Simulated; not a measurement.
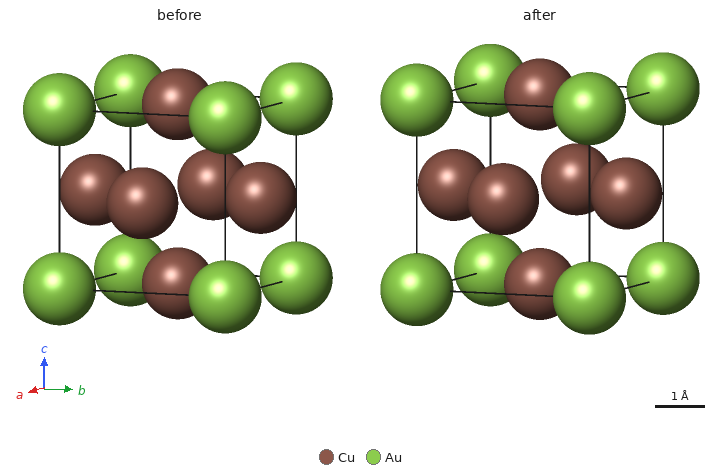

Left: a symmetric starting cell of Cu₃Au. Right: the same structure after one change, at the same scale. Style: spheres-only. Shown: the cell of the calculation, slightly off an axis.

Computed with DFT PBE, scalar-relativistic, plane waves, PAW. (plane-wave cutoff 420 eV; k-point mesh 10 × 10 × 10; occupations gaussian; smearing width 0.1 eV; no spin polarisation)

> What was changed?

The cell is strained by +5.8 % along c, +4.6 % along [1 1 0], +4.0 % along [1 −1 0] (volume +15.1 %), the atoms keeping their fractional coordinates. No relaxation follows. The starting cell wasn't computed here and needn't be at equilibrium, so the pressure needn't be due to the change alone.

> What does the change do?

Near-neighbour distances before and after: Au–Cu 2.645 → 2.751 to 2.779 Å, Cu–Cu 2.645 → 2.751 to 2.779 Å. The space group (tolerance 0.01 Å) goes from Pm-3m (No. 221) to Cmmm (No. 65). The pressure is −11.5 GPa (not all of it need come from the change, since the unchanged cell can be under pressure at this level too). The principal stresses (compression positive) are −11.1 GPa along [1 −1 0], −11.5 GPa along [1 1 0], −11.8 GPa along c. All forces vanish by symmetry.

Run time: the PBE single point behind this (4 atoms in its input) took 2 min on one thread (processor not recorded). Launch command: `dft run input.yaml --threads 1 --pin off --max-ram 1331MiB --backend cpu --events-out ev --progress --plain --runs-dir out`. The program was a development build.
